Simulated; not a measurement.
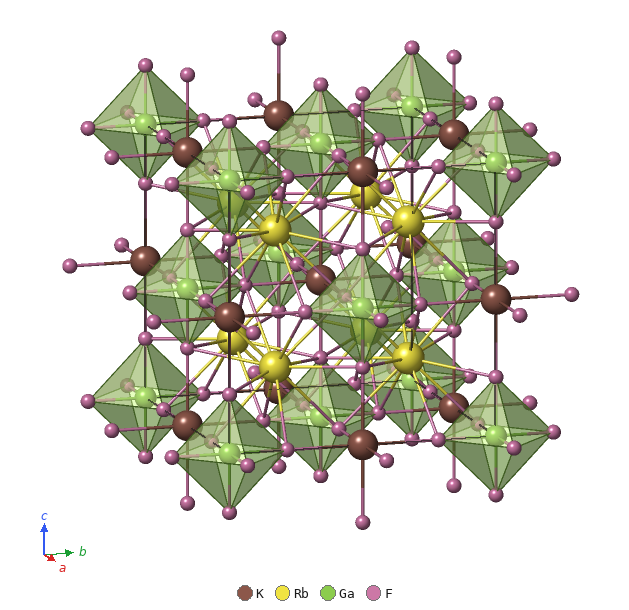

Drawn in the polyhedral manner and seen slightly off an axis. The lines enclose the conventional unit cell; boundary atoms appear with their images. A few atoms beyond the faces are included.

The cell is given by a = 8.79 Å, b = 8.79 Å, c = 8.79 Å, α = 90.00°, β = 90.00°, γ = 90.00°.

The composition is KRb$_{2}$GaF$_{6}$.

### Which Bravais lattice does it have?

Face-centred cubic.

### Name the space group.

Fm-3m (No. 225), with K on 4b, Rb on 8c, Ga on 4a and F on 24e.

### Which atoms are bonded to F?

Four Rb, one K and one Ga in a distorted octahedral arrangement (about 3.1 Å to Rb, 2.5 Å to K, 1.9 Å to Ga).

### Describe the environment of the Ga atoms.

Each Ga has six F in an octahedral arrangement at about 1.9 Å.

### Is the bonded network molecular, chain-like, layered or three-dimensional?

With all bonds counted the structure is a three-dimensional framework. Leaving out the bonds to K and Rb, what remains is separate GaF6 groups.

### Identify the polyhedra and their connectivity.

The polyhedra are GaF6 octahedra; they share no atoms with one another.

The model was built from a structure listed in the Materials Project. Earlier steps of the study may have refined or changed the cell and positions. It went into a calculation with the program.

The r2SCAN single point behind this (10 atoms in its input) took 3.2 min of wall time on 2 threads of AMD EPYC (Zen 3), with a peak memory of 1.2 GiB. Command: `dft run input.yaml --threads 2 --pin off --max-ram 5120MiB --backend cpu --events-out ev --progress --plain --runs-dir out`. The host was shared, so the time is rough. The program was a development build.
